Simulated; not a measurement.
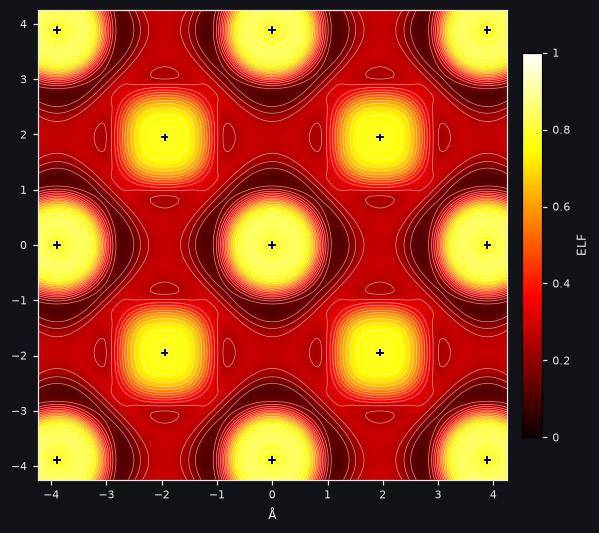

The ELF on a plane through atoms (crosses mark nuclei in the plane).

All numbers below come from an electronic-structure code, DFT PBEsol, scalar-relativistic, plane waves, PAW.

Candidates:
A. ZrPt, a = 3.31 Å, b = 3.31 Å, c = 3.31 Å, α = 90.00°, β = 90.00°, γ = 90.00°. Space group Pm-3m.
B. HfRh$_{3}$, a = 3.89 Å, b = 3.89 Å, c = 3.78 Å, α = 90.00°, β = 90.00°, γ = 90.00°. Space group P4/mmm; changed on purpose from its base cell (strain along c alone, the other axes held, atoms relaxed: -3.0 %); computed pressure about 8 GPa in this cell; computed without spin polarisation.
C. MnHg, a = 3.31 Å, b = 3.31 Å, c = 3.11 Å, α = 90.00°, β = 90.00°, γ = 90.00°. Space group P4/mmm; changed on purpose from its base cell (uniaxial strain along c, a, b and atoms relaxed: -4.0 %); spin-polarised.

Which candidate gave the map?

Candidate B: HfRh$_{3}$ on the (001) plane of the conventional cell, which holds Hf and Rh. Hf–Rh (2.75 Å): the ELF is about 0.25 at the midpoint: no localised pair shows between them.

Wall times: PBEsol single point (4 atoms), 55 s; PBEsol cell relaxation (2 runs, 2 atoms), 14 s to 3.7 min each. They ran on one thread of Arm Neoverse V1. The times give a sense of scale, and aren't a controlled comparison. The hosts were shared, so the times are rough. The program was a development build.
